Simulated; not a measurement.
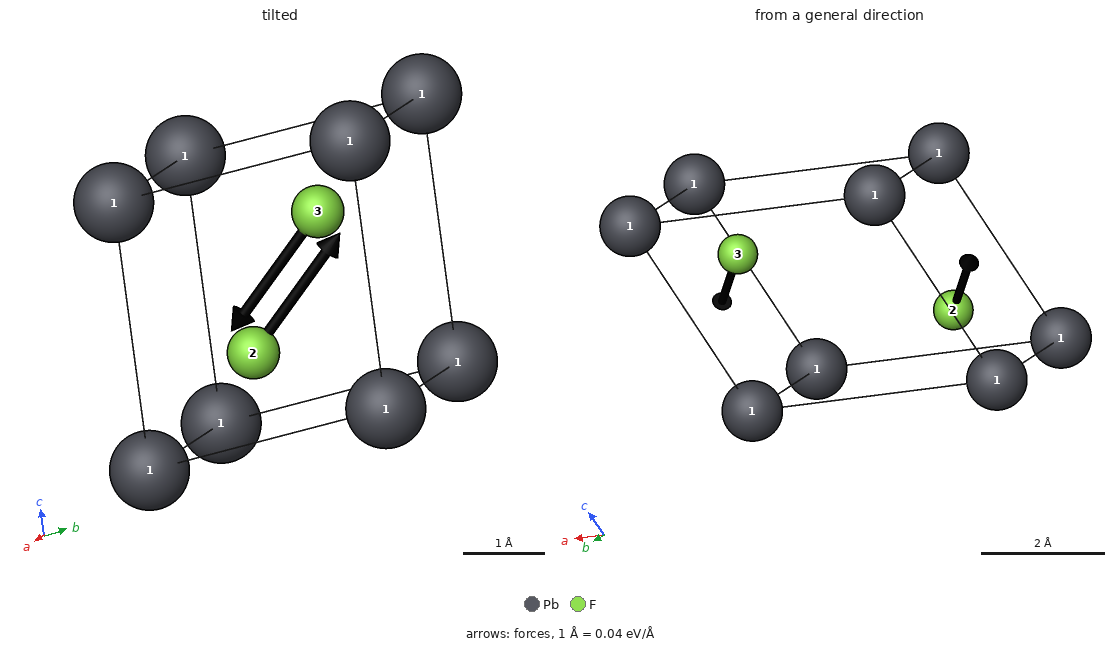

The image is a spheres-only drawing of a crystal, viewed slightly off an axis and from a general direction. The box is the cell (the run's own, in a reduced setting); atoms on or close to its faces, edges and corners are drawn wherever they repeat. The arrows are the computed forces on the atoms.

System: PbF₂. Calculation details: unnamed code, DFT r2SCAN, scalar-relativistic, plane waves, PAW; 500 eV cutoff, k-points about 0.23 Å⁻¹ apart, Gaussian smearing of 0.05 eV, no spin polarisation.

> Could this be the end point of a relaxation?

No. The atoms still feel forces of up to about 0.064 eV/Å, above a usual threshold of 0.01 to 0.03 eV/Å.

> On which atom is the force largest?

F2 and F3, about 0.064 eV/Å.

The structure comes from a structure as deposited in the Crystallography Open Database. The cell was then strained or its atoms displaced on purpose. It went into a calculation with the program.

Cost: the r2SCAN single point behind this (3 atoms in its input) took 16 s on one thread of Arm Neoverse V1, with a peak memory of 0.51 GiB. The host was shared, and the program was a development build.
